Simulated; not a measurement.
# TiNi (P2_1/m): a series of runs

One crystal, TiNi, is run at these levels: PBEsol; tasks: single point.

Everything below comes from runs of the program. Logs are shortened: lines on timing, memory, paths and dates and some standing lists are left out, and cuts for length are marked.

## (1) The structure

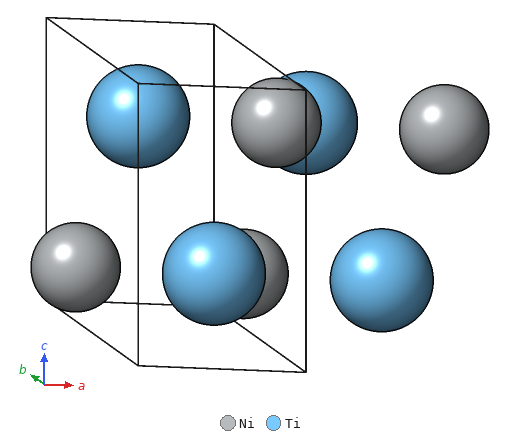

The structure, seen slightly off an axis (nickel light grey, titanium blue).

## (2) Single point, PBEsol

input.yaml

```yaml
crystal:
  lattice:
    - [2.8837, 0.0, 0.0]
    - [0.0, 4.1062, 0.0]
    - [-0.6445746915, 0.0, 4.6226773873]
  atoms:
    - { symbol: Ni, position: [0.0387, 0.75, 0.1748] }
    - { symbol: Ni, position: [0.9613, 0.25, 0.8252] }
    - { symbol: Ti, position: [0.5887, 0.25, 0.2816] }
    - { symbol: Ti, position: [0.4113, 0.75, 0.7184] }
hamiltonian:
  xc: pbesol
  pseudopotentials: { kind: paw }
kpoints:
  mp_grid: { grid: [9, 7, 6] }
scf:
  occupations: { method: fermi_dirac, width: 0.05 }
output:
  forces: true
  stress: true
  eigenvalues: true
```

Potentials or basis: built-in PAW.

Run with:

```sh
> dft run input.yaml --threads 2 --pin off --max-ram 5632MiB --backend cpu --events-out ev --progress --plain --runs-dir out
```

Log:

```text
Warning: RAYON_NUM_THREADS=2 ignored (pool sized by the plan → 2); use --threads N
Engine: dft, x86_64-unknown-linux-gnu
Pseudopotentials: kind: paw
Pseudopotential: Ni, paw, valence charge 18, recommended cutoff 420 eV (normal), Ni.paw
Pseudopotential: Ti, paw, valence charge 12, recommended cutoff 420 eV (normal), Ti.paw
Functional definition: PBEsol
  exchange = pbesol_x
  correlation = pbesol_c
Crystal: 4 atoms, lattice volume = 54.737 Å³
Basis set: ecut = 420 eV, 1059 PW (Γ), exchange–correlation on 40×60×64 points (8 copies of the dense FFT grid, shifted against one another)
Bands: 36, of which v1, the nominal top of the filled ones, is band 30 counted from 1 (29 counted from 0)
Symmetry: 4 space group operations
Space group: P21/m (ITA 11), of the structure as read, at distance tolerance 3.8e-5 Å
k-points: 112 of 378
Non-local potential: Ni, projectors of the file, l = 0: 3, l = 1: 2, l = 2: 3, l = 3: 1
Non-local potential: Ti, projectors of the file, l = 0: 3, l = 1: 2, l = 2: 3, l = 3: 1
PAW form: soft (Blöchl's): semilocal exchange-correlation on the pseudo side does not see the compensation charge
PAW frozen core: Ni, regenerated for the run's functional, and the local potential with it (the file was generated under x = pbe(κ = 0.804, μ = 0.2195149727645171), c = pbe(β = 0.06672455060314922))
PAW frozen core: Ti, regenerated for the run's functional, and the local potential with it (the file was generated under x = pbe(κ = 0.804, μ = 0.2195149727645171), c = pbe(β = 0.06672455060314922))
PAW one-centre angular grid: Ni, 590 points (default); XC on 64 Gauss nodes
PAW one-centre angular grid: Ti, 590 points (default); XC on 64 Gauss nodes
Initial density: superposition of atomic densities (neutral atoms: chi_scale 0, normalization atom), corrected by the library's trained network
Initial wavefunctions: pseudopotential atomic-orbital guess
Functional: x = pbesol(κ = 0.804, μ = 0.12345679012345678), c = pbesol(β = 0.046)
SCF iter   1: F=—  HF=-16559.390207 eV  |F-HF|=—  |Δ(HF+E_count)|=         —  Δρ=1.96e-2  dr2=1.19e-1  ethr=1.77e-3  ⟨swp⟩=3.7  Hψ=12300  notcnv=0
preconditioner: auto → Kerker (q_TF=auto, 2.770 Å⁻¹)  [metal: Δε(μ)=0.005 eV  Ē_g=3.722 eV  σ=0.050 eV  W_gap=0.02  n_scr=20 (ndim 8)  ℏωp=26.6 eV  f_vac=0.000  D(μ)=2.95/eV (n_scr^D=30)]
SCF iter   2: F=—  HF=-16559.368237 eV  |F-HF|=—  |Δ(HF+E_count)|=   2.20e-2  Δρ=3.84e-3  dr2=7.54e-3  ethr=1.98e-4  ⟨swp⟩=2.0  Hψ=6895  notcnv=0
SCF iter   3: F=—  HF=-16559.366682 eV  |F-HF|=—  |Δ(HF+E_count)|=   1.55e-3  Δρ=1.81e-3  dr2=1.99e-3  ethr=1.26e-5  ⟨swp⟩=1.6  Hψ=4837  notcnv=0
SCF iter   4: F=—  HF=-16559.366278 eV  |F-HF|=—  |Δ(HF+E_count)|=   4.04e-4  Δρ=4.58e-4  dr2=1.71e-4  ethr=3.32e-6  ⟨swp⟩=2.0  Hψ=5635  notcnv=0
SCF iter   5: F=—  HF=-16559.366256 eV  |F-HF|=—  |Δ(HF+E_count)|=   2.13e-5  Δρ=2.33e-4  dr2=2.86e-5  ethr=2.84e-7  ⟨swp⟩=2.1  Hψ=6367  notcnv=0
SCF iter   6: F=—  HF=-16559.366257 eV  |F-HF|=—  |Δ(HF+E_count)|=   9.27e-7  Δρ=6.60e-5  dr2=1.52e-6  ethr=4.77e-8  ⟨swp⟩=2.0  Hψ=5677  notcnv=0
SCF iter   7: F=-16559.366257 eV  HF=-16559.366257 eV  |F-HF|=5.24e-8  |Δ(HF+E_count)|=   2.75e-8  Δρ=9.96e-6  dr2=6.25e-8  ethr=1.67e-10  ⟨swp⟩=3.8  Hψ=16461  notcnv=0
SCF 1 converged in 7 iterations: F = -16559.366257 eV  dr2 = 6.25e-8
SCF converged after 7 iterations
Free energy (F): -16559.366257 eV
Harris-Foulkes:  -16559.366257 eV  (|F-HF|=5.24e-8)
Internal energy: -16559.338959 eV  (E = F + TS)
E sigma→0 (E₀):  -16559.352608 eV
Entropy (-TS):   -0.027298 eV (-6.825 meV/atom)
Fermi energy:    15.715998 eV
--- Per-component energies (eV) ---
  E_band       = -928.571754
  E_kinetic    = 1111.312197
  E_local      = -9482.237980  (includes V_loc(G=0)·N_el)
  E_nonlocal   = 1283.559405
  E_hartree    = 4001.262546
  E_xc         = -364.164740
  E_vxc        = -464.059260  (∫ρ·V_xc dr)
  E_paw        = -5229.929852  (= ΣΔE_a)
  E_vpaw       = -1379.667171  (= ΣTr[D̂ρ^β])
  E_aug_tail   = 0.001184  (compensation charges beyond the density's cutoff)
  E_ewald      = -7879.815065
  E_core_change = 0.673346  (= ΣΔE_core)
  E_smearing   = -0.027298  (= −TS)
  E_closure    = 0.000000  (closes the sum)
  Σ components = -16559.366257   (vs F -16559.366257, Δ=0.00e0)
--- Forces (eV/Å), atoms counted from 1 ---
  atom   1  Ni     0.07756344     0.00000000    -0.12078839
  atom   2  Ni    -0.07756344     0.00000000     0.12078839
  atom   3  Ti    -0.04905110     0.00000000    -0.01381970
  atom   4  Ti     0.04905110     0.00000000     0.01381970
  max |Σ_I F_I| component: 1.39e-17 eV/Å
--- Stress (GPa, compression-positive) ---
       -4.344844       0.000000      -0.757480
        0.000000      -7.175165       0.000000
       -0.757479       0.000000      -5.937516
  P = ⅓ Tr σ = -5.8192 GPa (-58.192 kbar)
--- Band table (eV; the first three rows and the last of 112) ---
  k-point 0: bands = ["-87.4827", "-87.4767", "-48.0888", "-48.0484", "-48.0191", "-47.9969", "-47.9558", "-47.9503", "-41.0970", "-41.0550", "-17.5273", "-17.4990", "-17.3655", "-17.3168", "-17.2536", "-17.2503", "8.0655", "11.6021", "11.9535", "12.0545", "12.1809", "13.2653", "13.5670", "13.6142", "13.8453", "14.0996", "14.1997", "14.3424", "15.3048", "15.9104", "16.0318", "16.1122", "16.9232", "17.8534", "17.8720", "18.0915"]
  k-point 1: bands = ["-87.4826", "-87.4767", "-48.0887", "-48.0484", "-48.0190", "-47.9972", "-47.9558", "-47.9503", "-41.0949", "-41.0567", "-17.5204", "-17.4898", "-17.3726", "-17.3291", "-17.2563", "-17.2479", "8.2844", "11.5651", "11.9090", "12.1491", "12.1800", "13.2614", "13.4382", "13.6503", "13.8467", "14.0347", "14.0680", "14.2602", "15.1899", "15.8884", "16.0474", "16.0777", "16.5838", "17.8301", "17.9167", "18.0854"]
  k-point 2: bands = ["-87.4826", "-87.4768", "-48.0886", "-48.0486", "-48.0188", "-47.9977", "-47.9558", "-47.9503", "-41.0899", "-41.0608", "-17.5041", "-17.4648", "-17.3894", "-17.3607", "-17.2581", "-17.2461", "8.8967", "10.9875", "12.0528", "12.2301", "12.3974", "13.1586", "13.2521", "13.6499", "13.7247", "13.8524", "14.0102", "14.1228", "15.0651", "15.8850", "15.9505", "16.0858", "16.3351", "17.3858", "17.8333", "18.0241"]
  k-point 111: bands = ["-87.4790", "-87.4777", "-48.0757", "-48.0678", "-48.0040", "-48.0005", "-47.9737", "-47.9724", "-41.0344", "-41.0276", "-17.6401", "-17.6335", "-17.4522", "-17.4317", "-17.3388", "-17.3168", "11.5634", "11.8847", "12.4357", "12.4679", "12.9421", "13.0180", "13.2466", "13.3300", "13.6045", "13.8343", "14.5188", "14.5669", "15.2491", "15.3291", "15.6626", "16.0749", "16.6452", "17.0506", "18.0652", "18.2630"]
```

Wall time 11 s (2 threads of Intel Xeon at 2.50GHz (Skylake/Cascade Lake), shared host); peak memory 0.49 GiB.

Results:

* Free energy: -16559.3663 eV
* Pressure: -5.8 GPa
* Largest force: 0.144 eV/Å
* Band gap on the k mesh: none (metal or under the smearing width)

Forces on the atoms (eV/Å):
```
Ni   0.078  0.000 -0.121
Ni  -0.078  0.000  0.121
Ti  -0.049  0.000 -0.014
Ti   0.049  0.000  0.014
```

Spin polarisation is off, so any magnetic state and its effect on volume and gap are missing.

## (3) Single point, PBEsol, collinear spin, ferromagnetic start

input.yaml

```yaml
crystal:
  lattice:
    - [2.8837, 0.0, 0.0]
    - [0.0, 4.1062, 0.0]
    - [-0.6445746915, 0.0, 4.6226773873]
  atoms:
    - { symbol: Ni, position: [0.0387, 0.75, 0.1748], spin: 1.0 }
    - { symbol: Ni, position: [0.9613, 0.25, 0.8252], spin: 1.0 }
    - { symbol: Ti, position: [0.5887, 0.25, 0.2816], spin: 1.0 }
    - { symbol: Ti, position: [0.4113, 0.75, 0.7184], spin: 1.0 }
hamiltonian:
  xc: pbesol
  pseudopotentials: { kind: paw }
magnetization:
  spin_polarized: true
kpoints:
  mp_grid: { grid: [9, 7, 6] }
scf:
  occupations: { method: fermi_dirac, width: 0.05 }
output:
  forces: true
  stress: true
  eigenvalues: true
```

Potentials or basis: built-in PAW.

Run with:

```sh
> dft run input.yaml --threads 2 --pin off --max-ram 5632MiB --backend cpu --events-out ev --progress --plain --runs-dir out
```

Log:

```text
Warning: RAYON_NUM_THREADS=2 ignored (pool sized by the plan → 2); use --threads N
Engine: dft, x86_64-unknown-linux-gnu
Pseudopotentials: kind: paw
[... 79 lines left out ...]
  P = ⅓ Tr σ = -5.8189 GPa (-58.189 kbar)
--- Band table (eV; the first three rows and the last of 224) ---
  k-point 0 ↑: bands = ["-87.4826", "-87.4767", "-48.0888", "-48.0484", "-48.0190", "-47.9969", "-47.9557", "-47.9502", "-41.0969", "-41.0549", "-17.5271", "-17.4989", "-17.3654", "-17.3166", "-17.2534", "-17.2502", "8.0655", "11.6022", "11.9536", "12.0546", "12.1809", "13.2654", "13.5671", "13.6143", "13.8454", "14.0996", "14.1997", "14.3424", "15.3048", "15.9105", "16.0319", "16.1123", "16.9232", "17.8535", "17.8721", "18.0916", "18.2094", "18.4670", "18.5126"]
  k-point 1 ↑: bands = ["-87.4826", "-87.4767", "-48.0887", "-48.0485", "-48.0189", "-47.9971", "-47.9558", "-47.9502", "-41.0947", "-41.0565", "-17.5203", "-17.4896", "-17.3725", "-17.3290", "-17.2561", "-17.2477", "8.2844", "11.5651", "11.9090", "12.1491", "12.1801", "13.2614", "13.4383", "13.6503", "13.8467", "14.0347", "14.0680", "14.2603", "15.1899", "15.8885", "16.0475", "16.0778", "16.5838", "17.8302", "17.9168", "18.0855", "18.1997", "18.3319", "18.9553"]
  k-point 2 ↑: bands = ["-87.4826", "-87.4767", "-48.0886", "-48.0486", "-48.0188", "-47.9977", "-47.9558", "-47.9502", "-41.0897", "-41.0606", "-17.5040", "-17.4646", "-17.3892", "-17.3606", "-17.2580", "-17.2460", "8.8967", "10.9875", "12.0528", "12.2301", "12.3975", "13.1586", "13.2521", "13.6499", "13.7247", "13.8524", "14.0102", "14.1228", "15.0652", "15.8850", "15.9505", "16.0858", "16.3351", "17.3859", "17.8334", "18.0242", "18.2458", "18.3371", "20.1389"]
  k-point 111 ↓: bands = ["-87.4790", "-87.4777", "-48.0757", "-48.0678", "-48.0040", "-48.0004", "-47.9736", "-47.9724", "-41.0343", "-41.0275", "-17.6399", "-17.6334", "-17.4521", "-17.4316", "-17.3386", "-17.3167", "11.5635", "11.8847", "12.4357", "12.4679", "12.9421", "13.0180", "13.2466", "13.3300", "13.6045", "13.8343", "14.5188", "14.5669", "15.2492", "15.3291", "15.6627", "16.0749", "16.6452", "17.0506", "18.0652", "18.2631", "18.4535", "18.8086", "20.6217"]
```

It took 45 s on 2 threads of Intel Xeon at 2.50GHz (Skylake/Cascade Lake), shared host; peak memory 0.71 GiB.

What came out:

* Free energy: -16559.3663 eV
* Pressure: -5.8 GPa
* Largest force: 0.143 eV/Å
* Band gap on the k mesh: none (metal or under the smearing width)
* Net moment: 0.00 μB per cell
* Absolute moment: 0.00 μB per cell

Forces on the atoms (eV/Å):
```
Ni   0.078  0.000 -0.121
Ni  -0.078  0.000  0.121
Ti  -0.049  0.000 -0.014
Ti   0.049  0.000  0.014
```

Stress tensor (GPa, compression positive):
```
-4.34  0.00 -0.76
 0.00 -7.17  0.00
-0.76  0.00 -5.94
```

Caveat: the starting moments weren't kept.

## (4) Single point, PBEsol, collinear spin, antiferromagnetic start

Changes to input.yaml since step 3:

```diff
@@ -7,5 +7,5 @@
     - { symbol: Ni, position: [0.0387, 0.75, 0.1748], spin: 1.0 }
-    - { symbol: Ni, position: [0.9613, 0.25, 0.8252], spin: 1.0 }
+    - { symbol: Ni, position: [0.9613, 0.25, 0.8252], spin: -1.0 }
     - { symbol: Ti, position: [0.5887, 0.25, 0.2816], spin: 1.0 }
-    - { symbol: Ti, position: [0.4113, 0.75, 0.7184], spin: 1.0 }
+    - { symbol: Ti, position: [0.4113, 0.75, 0.7184], spin: -1.0 }
 hamiltonian:
```

Run with:

```sh
> dft run input.yaml --threads 2 --pin off --max-ram 5632MiB --backend cpu --events-out ev --progress --plain --runs-dir out
```

It took 3.5 min on 2 threads of Intel Xeon at 2.50GHz (Skylake/Cascade Lake), shared host; peak memory 0.79 GiB.

The run converged. Its results:

- Free energy: -16559.3663 eV
- Pressure: -5.8 GPa
- Largest force: 0.143 eV/Å
- Band gap on the k mesh: none (metal or under the smearing width)
- Net moment: 0.00 μB per cell
- Absolute moment: 0.00 μB per cell

Forces on the atoms (eV/Å):
```
Ni   0.078  0.000 -0.121
Ni  -0.078  0.000  0.121
Ti  -0.049  0.000 -0.014
Ti   0.049  0.000  0.014
```

Stress tensor (GPa, compression positive):
```
-4.34  0.00 -0.76
 0.00 -7.17  0.00
-0.76  0.00 -5.94
```

Levels at points of the mesh, in eV from the Fermi level:
Spin up:
| k point | band 28 | band 29 | band 30 | band 31 | band 32 | band 33 |
| --- | --- | --- | --- | --- | --- | --- |
| (0.00, 0.00, 0.00) | -1.37 | -0.41 | 0.19 | 0.32 | 0.40 | 1.21 |
| (0.00, 0.00, -0.50) | -1.64 | -0.70 | 0.16 | 0.19 | 0.39 | 0.58 |
Spin down:
```csv
k point,band 27,band 28,band 29,band 30,band 31,band 32,band 33,band 34
"(0.00, 0.00, 0.00)",-1.52,-1.37,-0.41,0.19,0.32,0.40,1.21,2.14
"(0.00, 0.00, -0.50)",-1.71,-1.64,-0.70,0.16,0.19,0.39,0.58,1.40
```

Caveat: the starting moments weren't kept.

## (5) Overview

| spin | gap on the mesh (eV) | pressure (GPa) | moment (μB) | largest force (eV/Å) |
| --- | --- | --- | --- | --- |
| off | none | -5.8 | - | 0.14 |
| collinear, ferromagnetic start | none | -5.8 | 0.00 | 0.14 |
| collinear, antiferromagnetic start | none | -5.8 | 0.00 | 0.14 |

Alike in all rows: task single point; level PBEsol; potentials or basis built-in PAW; cell as given; k mesh 9 × 7 × 6; cutoff (eV) 420; smearing fermi-dirac 0.05 eV.

Every run on the cell as given and a fine mesh finds a metal.

Caveats: the starting moments weren't kept (some runs).

Absolute energies hang on the potentials; compare differences alone.
